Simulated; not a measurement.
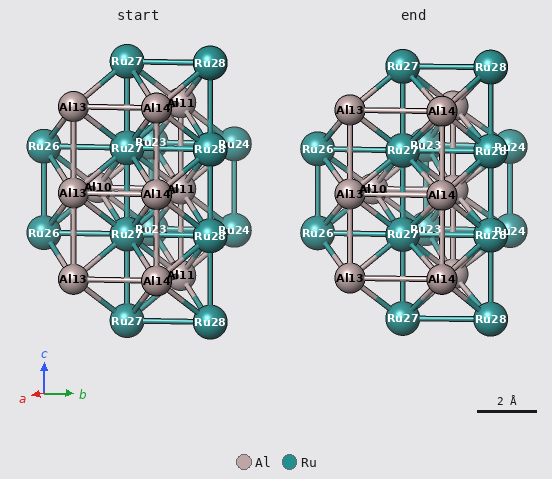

The structure of a wire of composition AlRu before (left) and after (right) a relaxation, at one scale.

The picture is a ball-and-stick view of the atoms within 5.0 Å of the atom that moves most (axes of the 3 repeat of the cell, with the vacuum cut short (origin shifted)), seen from a free direction.

Case: wire along [0 0 1], 28 atoms a period.

Theory: DFT PBEsol, scalar-relativistic, plane waves, PAW.

The input:
```yaml
crystal:
  lattice:
    - [19.4, 0.0, 0.0]
    - [0.0, 21.2, 0.0]
    - [0.0, 0.0, 2.9764078219]
  atoms:
    - { symbol: Al, position: [0.3082211455, 0.3596034046, 0.0] }
    - { symbol: Al, position: [0.3082211455, 0.5, 0.0] }
    - { symbol: Al, position: [0.3082211455, 0.6403965954, 0.0] }
    - { symbol: Al, position: [0.4616442291, 0.2192068093, 0.0] }
    - { symbol: Al, position: [0.4616442291, 0.3596034046, 0.0] }
    - { symbol: Al, position: [0.4616442291, 0.5, 0.0] }
    - { symbol: Al, position: [0.4616442291, 0.6403965954, 0.0] }
    - { symbol: Al, position: [0.4616442291, 0.7807931907, 0.0] }
    - { symbol: Al, position: [0.6150673127, 0.3596034046, 0.0] }
    - { symbol: Al, position: [0.6150673127, 0.5, 0.0] }
    - { symbol: Al, position: [0.6150673127, 0.6403965954, 0.0] }
    - { symbol: Al, position: [0.7684903963, 0.3596034046, 0.0] }
    - { symbol: Al, position: [0.7684903963, 0.5, 0.0] }
    - { symbol: Al, position: [0.7684903963, 0.6403965954, 0.0] }
    - { symbol: Ru, position: [0.2315096037, 0.4298017023, 0.5] }
    - { symbol: Ru, position: [0.2315096037, 0.5701982977, 0.5] }
    - { symbol: Ru, position: [0.3849326873, 0.2894051069, 0.5] }
    - { symbol: Ru, position: [0.3849326873, 0.4298017023, 0.5] }
    - { symbol: Ru, position: [0.3849326873, 0.5701982977, 0.5] }
    - { symbol: Ru, position: [0.3849326873, 0.7105948931, 0.5] }
    - { symbol: Ru, position: [0.5383557709, 0.2894051069, 0.5] }
    - { symbol: Ru, position: [0.5383557709, 0.4298017023, 0.5] }
    - { symbol: Ru, position: [0.5383557709, 0.5701982977, 0.5] }
    - { symbol: Ru, position: [0.5383557709, 0.7105948931, 0.5] }
    - { symbol: Ru, position: [0.6917788545, 0.2894051069, 0.5] }
    - { symbol: Ru, position: [0.6917788545, 0.4298017023, 0.5] }
    - { symbol: Ru, position: [0.6917788545, 0.5701982977, 0.5] }
    - { symbol: Ru, position: [0.6917788545, 0.7105948931, 0.5] }
basis:
  ecutwfc: 420
kpoints:
  mp_grid: { grid: [1, 1, 18] }
hamiltonian:
  xc: pbesol
scf:
  occupations: { method: gaussian, width: 0.05 }
output:
  forces: true
  stress: true
  eigenvalues: true
  populations: true
  write_density: true
  write_potential: true
  elf: true
  volumetric_format: npy
relax:
  adjacent_minimum: "off"
  f_tol: 0.02
  max_steps: 45
  cell: { fix: [a, b, alpha, beta, gamma], stress_tol: 0.03 }
```

Command:
```bash
dft run input.yaml --threads 4 --pin off --max-ram 11264MiB --backend cpu --events-out ev --progress --plain --runs-dir out
```

Q: Summarise the run.

A: The largest moves relative to the centre of the atoms, 0.36 Å, are those of Al12 and Al14. Largest moves by element: Al 0.36 Å, Ru 0.33 Å. Along the periodic axis the drawn cell goes c 8.929 → 8.686 Å (−2.7 %). Some distances before and after: Ru24–Ru28 2.976 → 2.495 Å, Al13–Al14 2.976 → 3.242 Å, Al11–Al14 2.976 → 2.755 Å, Al10–Al13 2.976 → 2.820 Å. The energy falls by 1.949 eV per cell of the calculation in 5 accepted moves (7 points after the start). Largest force component: 1.4 eV/Å at the start, 0.0033 eV/Å at the end. The line search rejected the trial step at point 3 of the run, counted from 0. The SCF was repeated once at an unchanged geometry on a basis and grid sized afresh for the cell, which shifted the energy by 3.1 meV per cell of the calculation at most.

Time and hardware: the PBEsol cell relaxation behind this (28 atoms in its input) needed 14 min (wall time) on 4 threads of Arm Neoverse V1, with a peak memory of 4.2 GiB. The host was shared with other jobs. The program was a development build.
